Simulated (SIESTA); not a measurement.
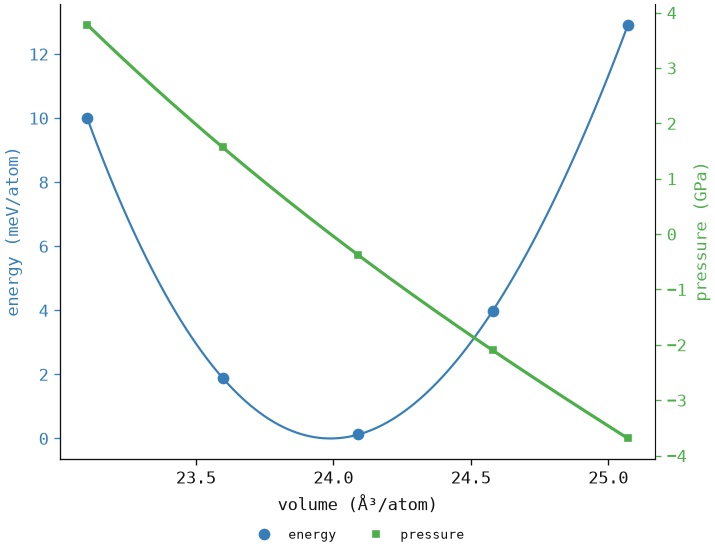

The plot gives the computed energy and pressure against volume for ZrSnTe, space group P4/nmm (No. 129).

Cell as given: a = 4.097 Å, b = 4.097 Å, c = 8.786 Å, α = 90.00°, β = 90.00°, γ = 90.00°; 6 atoms.

How it was computed, with SIESTA 5.4.2: DFT in numerical atomic orbitals with pseudopotentials, no spin polarisation; energies at scaled volumes of the given cell, shape and fractions fixed, counted from the fit's minimum, third-order Birch-Murnaghan fit. Level: PBEsol.

- k mesh: 7×7×3
- occupations: Fermi–Dirac
- smearing width: 0.05 eV
- potentials: PseudoDojo 0.4 standard, converted to PSML, two zetas on semicore shells
- program settings: basis DZP, mesh cutoff 800 Ry

> Give the fitted equation-of-state parameters.

A third-order Birch–Murnaghan fit gives V0 = 23.99 Å³/atom, B0 = 91.8 GPa and B′ = 4.5.

> Read off the course of the pressure.

It falls from 3.78 GPa at volume 23.11 Å³/atom to −3.69 GPa at 25.07 Å³/atom, and changes sign near 23.99 Å³/atom.

Caveats: mulliken charges of long orbitals; the atomic fractions, and in a volume scan the shape, are frozen while scaling, which makes layered, chain and framework solids too stiff.

Time and hardware: the PBEsol equation of state behind this (6 atoms in its input) needed 30 min of wall time on one thread of Intel Xeon Platinum 8259CL (Skylake/Cascade Lake). The host was shared with other jobs.
